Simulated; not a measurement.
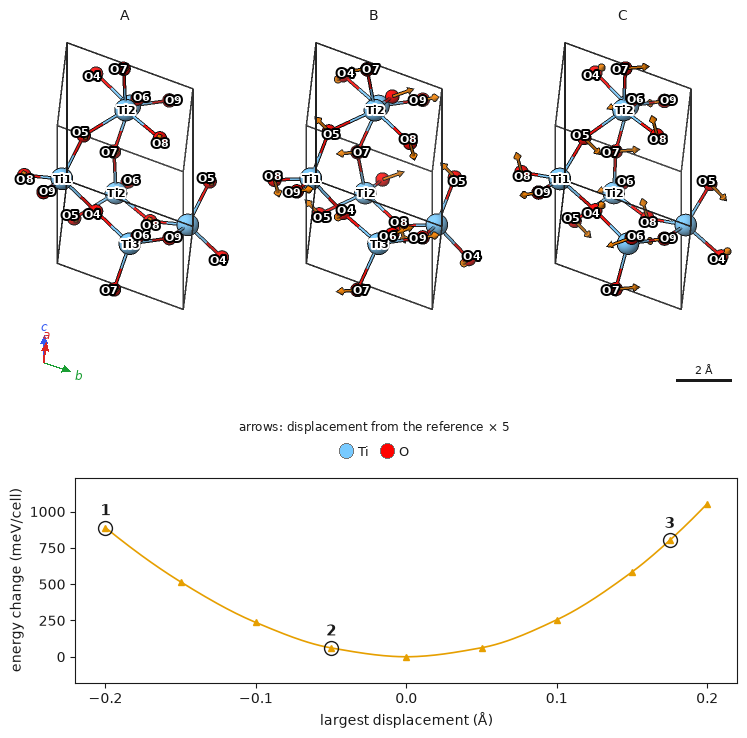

A scan of solid TiO$_{2}$ (P3_121): a normal mode at the zone centre is frozen in with the cell fixed, the amplitude being the largest displacement of an atom. The frames are shuffled; the numbered points of the plot belong to them. The picture is a ball-and-stick view of the cell of the calculation, seen from a free direction. Orange arrows: displacements from the reference.

Computed with DFT r2SCAN, scalar-relativistic, plane waves, PAW. (plane-wave cutoff 500 eV; k-point mesh 6 × 6 × 4; occupations gaussian; smearing width 0.05 eV; no spin polarisation). Energies (free energies at the smearing named) are counted from the relaxed crystal.

### Match the frames to the points.

Point 1 is frame C (the amplitude −0.20 Å, 890 meV/cell); 2 is frame A (the amplitude −0.05 Å, 61 meV/cell); 3 is frame B (the amplitude 0.175 Å, 801 meV/cell). The harmonic wavenumber of the mode is 373 cm⁻¹, a stable vibration. The lowest computed point lies at the amplitude 0.00 Å (0 meV/cell). At the ends of the scan the energy is 890 meV/cell (−0.20 Å) and 1054 meV/cell (0.20 Å). The well is lopsided: at ±0.200 Å the energy is 1.2 times higher on the positive side. At the highest point the shortest interatomic distance is 1.87 Å, against 1.81 Å in the reference. The distortion keeps the space group P3_121.

Wall times, where recorded: r2SCAN single point (10 runs, 9 atoms), 4.6 to 6.4 s each; r2SCAN phonon run, 2.9 min. They ran on 2 threads of AMD EPYC 9R45 (Zen 5). Launch command: `dft run input.yaml --threads 2 --pin off --max-ram 5120MiB --backend cpu --events-out ev --progress --plain --runs-dir out`. The times give a sense of scale, and aren't a controlled comparison. The hosts were shared, so the times are rough. The program was a development build.
